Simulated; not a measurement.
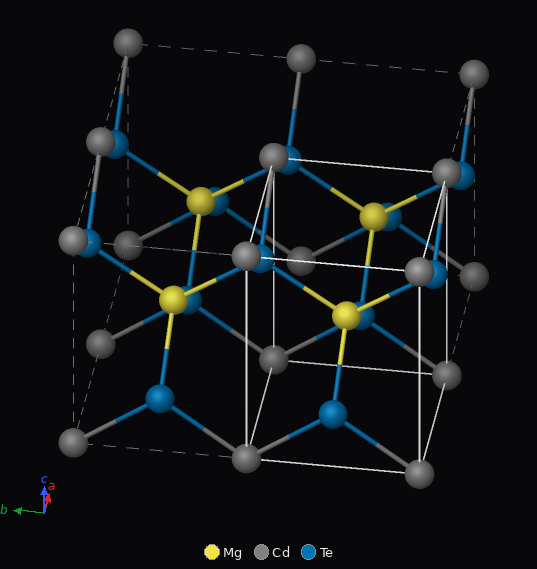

A ball-and-stick rendering, viewed from a general direction. 2×2×1 cells are drawn; the solid outline is the conventional unit cell. Cell: a = 4.609 Å, b = 4.609 Å, c = 6.476 Å, α = 90.00°, β = 90.00°, γ = 90.00°.

In words:

- Formula: MgCdTe2.
- The symmetry is that of P-4m2 (No. 115), on a primitive tetragonal lattice.
- It has 4 atoms to the cell (1 Mg, 1 Cd, 2 Te).
- Each Mg has four Te in a tetrahedral arrangement at about 2.8 Å. Each Cd has four Te in a tetrahedral arrangement at about 2.8 Å. Around each Te lie two Mg and two Cd in a tetrahedral arrangement (about 2.8 Å to Mg, 2.8 Å to Cd).
- The bonds build a three-dimensional framework.

The initial geometry was a structure listed in the Materials Project. It was relaxed with DFT PBE, scalar-relativistic, plane waves, PAW under a constraint or pressure on the cell, so some stress remains.

Cost: the run behind this (4 atoms in its input) took 52 s of wall time on one thread of Arm Neoverse V2, with a peak memory of 0.43 GiB. The host was shared, and the program was a development build.
